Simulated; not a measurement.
System: SiNi₃, space group Pm-3m (No. 221).

Input file:
```
crystal:
  lattice:
    - [3.5084773692, 0.0, 0.0]
    - [0.0, 3.5084773692, 0.0]
    - [0.0, 0.0, 3.5084773692]
  atoms:
    - { symbol: Si, position: [0.0, 0.0, 0.0] }
    - { symbol: Ni, position: [0.0, 0.5, 0.5] }
    - { symbol: Ni, position: [0.5, 0.0, 0.5] }
    - { symbol: Ni, position: [0.5, 0.5, 0.0] }
basis:
  ecutwfc: 420
kpoints:
  mp_grid: { grid: [14, 14, 14] }
hamiltonian:
  xc: pbe
scf:
  occupations: { method: fermi_dirac, width: 0.15 }
output:
  forces: true
  stress: true
  eigenvalues: true
elastic:
  mode: relaxed_ion
  amplitude: 0.005
  stencil: two_point
```

Command:
```bash
dft run input.yaml --threads 1 --pin off --max-ram 2560MiB --backend cpu --events-out ev --progress --plain --runs-dir out
```

Computed with an electronic-structure code: elastic stress-strain coefficients at zero temperature from small strains of the given cell, Voigt order xx yy zz yz xz xy, Cartesian axes of the cell vectors; plane waves with PAW datasets, Γ-centred k mesh. Level: PBE, no spin polarisation.

| setting | value |
| --- | --- |
| wave cutoff | 420 eV |
| k mesh | 14×14×14 |
| occupations | Fermi–Dirac |
| smearing width | 0.15 eV |
| ions | relaxed |
| strain amplitude | 0.005 |

Predict the Young's modulus as a surface whose radius and colour give its value in each direction.

Over all directions E runs from 213 to 319 GPa, a ratio of 1.50. E is 213 GPa along x, y and z alike, and 319 GPa along the body diagonal x + y + z. The Hill averages are K = 211 GPa and G = 106 GPa, Poisson's ratio 0.28; K/G = 2.00, above Pugh's empirical 1.75, a sign of ductile behaviour in a metal.

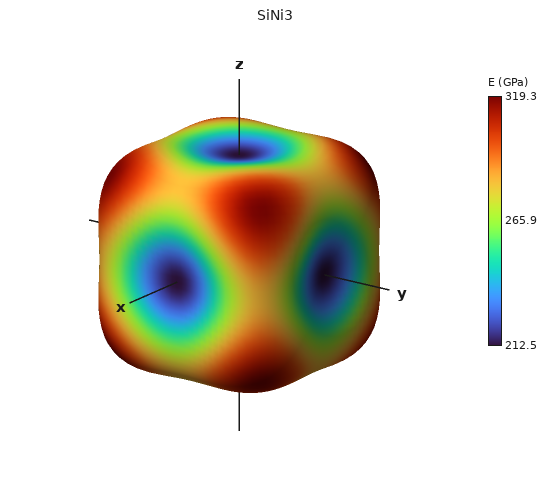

Note: metal sensitive to the k mesh; no spin polarisation, a magnetic state may lie lower.

A run of the PBE elastic-constant calculation behind this (4 atoms in its input) took 2.4 min of wall time on one thread of Arm Neoverse V1, with a peak memory of 0.8 GiB. The host was shared with other jobs. The program was a development build.
